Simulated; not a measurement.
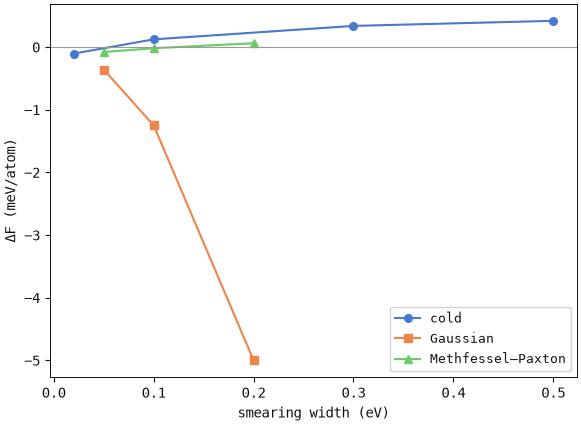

Free energy against smearing width for several smearing schemes.
- system: TiO (C2/m, 10 atoms in the cell)
- method: DFT PBE, scalar-relativistic, plane waves, PAW; cutoff 420 eV, 10×10×6 k-mesh
ΔF is counted from the tetrahedron result.

Q: Which schemes tolerate a large width?

A: Cold smearing: within 1 meV/atom of zero at 0.5 eV. Gaussian smearing: −5 meV/atom at 0.2 eV. Methfessel–Paxton smearing: within 1 meV/atom of zero at 0.2 eV. Plain smearing lowers the free energy by a term of second order in the width; Methfessel–Paxton and cold smearing are built to cancel that term.

Cost: 11 timed runs behind this (PBE single point) took 59 to 94 s of wall time each (median 69 s), on 2 threads of Intel Xeon at 2.5 GHz (Skylake/Cascade Lake). Shared hosts; development build.
